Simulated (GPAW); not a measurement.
System: AlN (space group Fm-3m).

Calculation (GPAW 26.7.0): PAW DFT in plane waves, on a grid or in atomic orbitals, no spin polarisation; energies at scaled volumes of the given cell, shape and fractions fixed, counted from the fit's minimum, third-order Birch-Murnaghan fit. All runs: no spin polarisation.

```csv
setting,value
k mesh,11×11×11
occupations,Fermi–Dirac
smearing width,0.05 eV
potentials,GPAW PAW data sets (gpaw data 1.2.1)
wave cutoff,800 eV
```

What does the calculation give for the energy against volume, with one curve for each functional? The cases: M06-L; rSCAN + D3(BJ).

The fitted equilibrium volumes, smallest first, are rSCAN + D3(BJ) 8.124, M06-L 8.188 Å³/atom. The fitted bulk moduli, smallest first, are M06-L 283.9, rSCAN + D3(BJ) 285.5 GPa.

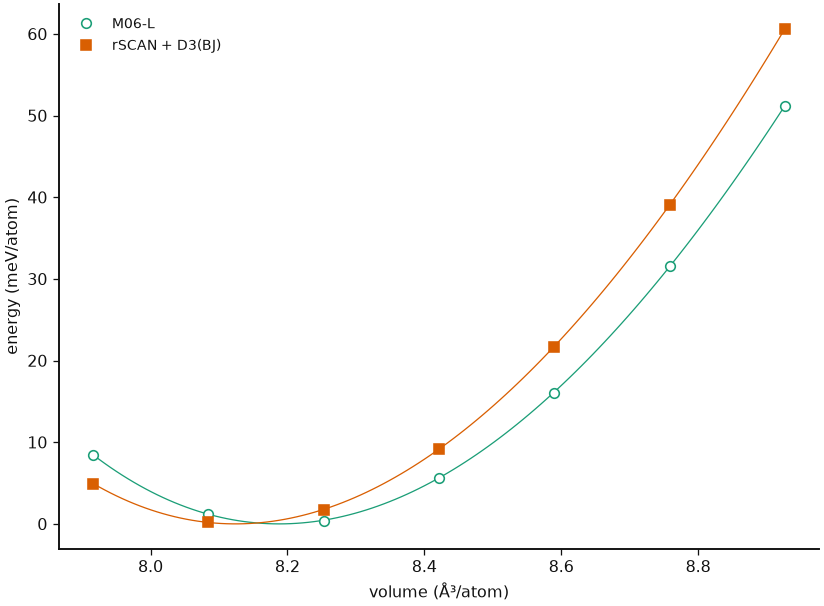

Limits of the calculation: the fit and the printed pressures may not fully agree, or the minimum may lie near the end of the range.

Wall times with 2 atoms in the input: rSCAN+D3(BJ) equation of state, 2.3 min; M06-L equation of state, 5.1 min. They ran on one thread of Arm Neoverse V2. Each time covers all that its run computed. The hosts were shared with other jobs.
